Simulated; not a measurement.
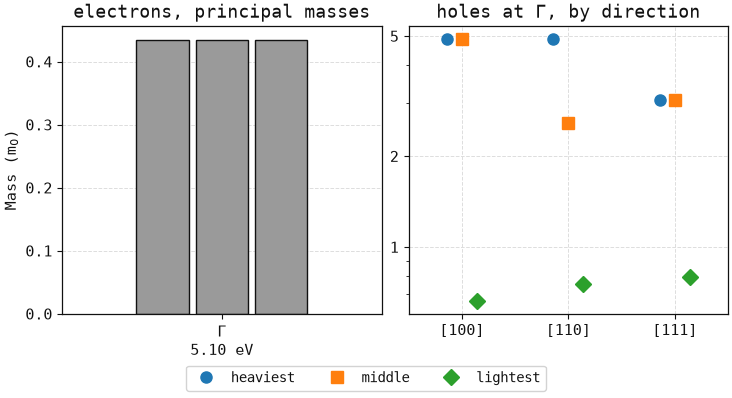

Effective masses at the band extrema of rocksalt KCl, space group Fm-3m, 2 atoms in the primitive cell, in a cell relaxed beforehand (cubic a = 6.243 Å), in units of the free-electron mass, from finite differences of the levels. Left, the three principal masses of each conduction valley, with its energy above the valence top; right, the masses of the bands that meet at the valence top.

Computed with an electronic-structure code: PBEsol, all-electron LAPW, no spin polarisation, no spin-orbit coupling, 8×8×8 k mesh, fixed occupations.

What are the masses of the lowest valley?

Answer. It lies at Γ, 5.10 eV above the valence top, and is isotropic with m* = 0.435.

How do the hole masses depend on direction?

Answer. Along [100] 4.88, 4.88 and 0.664; along [110] 4.88, 2.58 and 0.756; along [111] 3.06, 3.06 and 0.792.

LDA, GGA and most meta-GGA functionals understate gaps. Without spin-orbit coupling the bands that meet at the top aren't the heavy and light holes of experiment. An understated gap makes light masses too light.

Cost: the run behind this (2 atoms in its input) took 3.9 s of wall time on one thread of Arm Neoverse V1, with a peak memory of 0.23 GiB. Launch command: `dft run input.yaml --threads 1 --pin off --max-ram 3072MiB --backend cpu --events-out ev --progress --plain --runs-dir out`. The host was shared, and the program was a development build.
